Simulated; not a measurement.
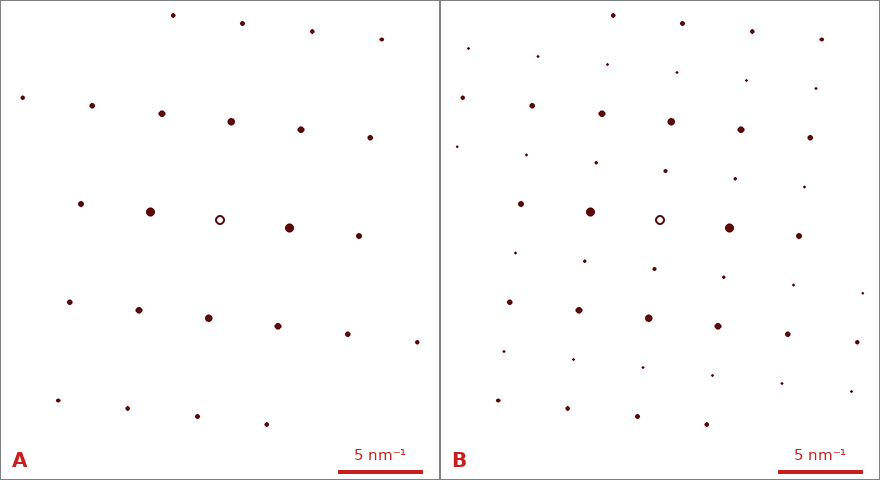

Two kinematic electron diffraction simulations (200 kV, B = 0.5 Å²) along [110] of HoRh, space group Pm-3m (No. 221), a = 3.388 Å. In one, Rh and Ho are ordered as in the structure; in the other they share their sites at random (average scattering factor, positions unchanged, diffuse scattering left out). Structure: the input geometry of an electronic-structure calculation (not necessarily at equilibrium).

**Which pattern belongs to the ordered crystal, and which reflections tell?**

B is ordered. It has superlattice reflections such as 0 0 1, 1 -1 -1, 1 -1 1 (d = 3.39 Å for the first), whose structure factor is proportional to f(Rh) − f(Ho); they vanish when the two elements are mixed, because the mixed crystal has a smaller primitive cell, and only the fundamental reflections remain.

Cost: the calculation behind this (2 atoms in its input) took 4.3 s (wall time) on 2 threads (processor not recorded). The program was a development build.
